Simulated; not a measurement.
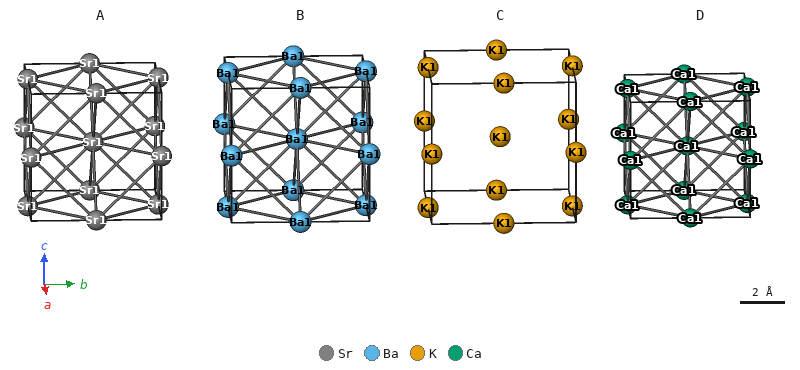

One structure type (space group I4/mmm for the parent) with different elements on its sites, each relaxed in cell and atoms to zero pressure (within 0.1 GPa). A ball-and-stick model of the conventional cell (4 times the calculation's cell), seen from a free direction. Lengths and directions refer to the drawn axes.

Method: DFT PBE, scalar-relativistic, plane waves, PAW. (plane-wave cutoff 420 eV; occupations gaussian; smearing width 0.1 eV; no spin polarisation) The k-mesh is chosen for each cell (14×14×14, 12×12×12).

### Give the formulas, and rank the crystals by volume per atom, smallest first.

D = Ca (42.1 Å³), A = Sr (54.7 Å³), B = Ba (64.5 Å³), C = K (73.6 Å³).

### Which have a band gap?

Sr: metallic; Ba: metallic; K: metallic; Ca: metallic.

Run times: 4 of the runs behind this (PBE cell relaxation) needed 26 to 68 s of wall time each, on one thread of Arm Neoverse V2 (where recorded). Some hosts were shared, and the program was a development build.
